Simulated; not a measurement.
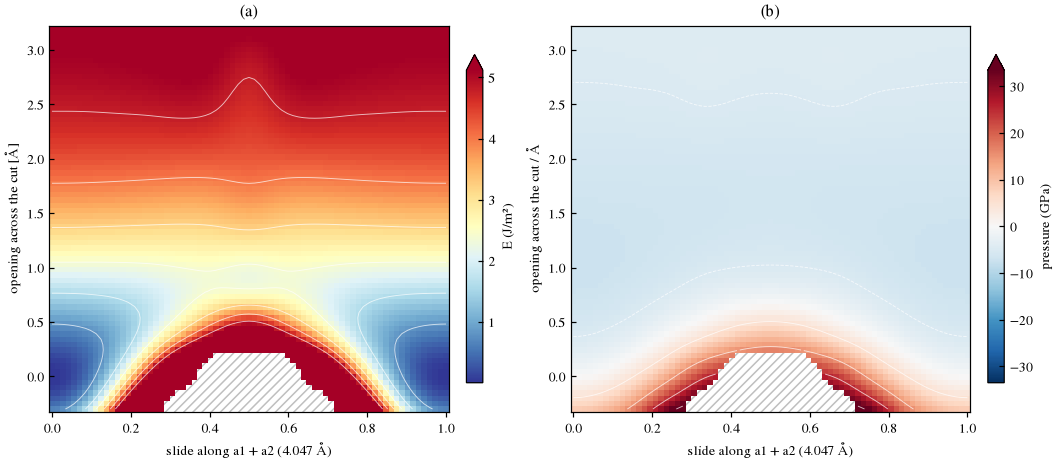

AlNi (Pm-3m, No. 221; 6 atoms in the cell). Rigid slide and opening across a plane, one cut a cell; the plane is (1 0 0) of the conventional cell, and the faces at the cut hold Ni and Al. Coordinates scanned: (1) slide along a1 + a2 (4.047 Å); (2) opening across the cut. Nothing is relaxed (rigid halves). Grid: 12 × 7 points; 44 points were computed and 32 follow by symmetry. At 8 points there is no value (left out of the scan, as a rule where atoms come close). Points are written as (first, second). All energies are given in J/m² relative to the lowest grid point. The runs have no spin polarisation; a magnetic state may lie lower. Method: DFT PBEsol, scalar-relativistic, plane waves, PAW. Settings: cutoff 520 eV, k-mesh 15×15×5 in the order of the run's cell vectors, gaussian smearing 0.15 eV, no spin polarisation.

Panel (a) is the energy; panel (b) is the computed pressure, in GPa.

Drawn: a smooth colour map with a few white contour lines, one colour for all values above the top of the scale, hatched blanks where no value was computed. Between grid points the surface is interpolated.

> How does the pressure vary over the map, and what is it at the lowest grid point?

Leaving out the highest fifth of the energies, it runs from −7.3 GPa at (0.000, 1.2 Å) to 18.8 GPa at (0.167, −0.3 Å). At the lowest grid point, (0.000, 0.0 Å), it is 0.0 GPa.

PAW datasets: the set soft_1.

Cost: the run behind this (6 atoms in its input) took 27 min of wall time on 4 threads of Arm Neoverse V1. Command: `dft run input.yaml --threads 4 --pin off --max-ram 8192MiB --backend cpu --events-out ev --progress --plain --runs-dir out`. The host was shared, and the program was a development build.
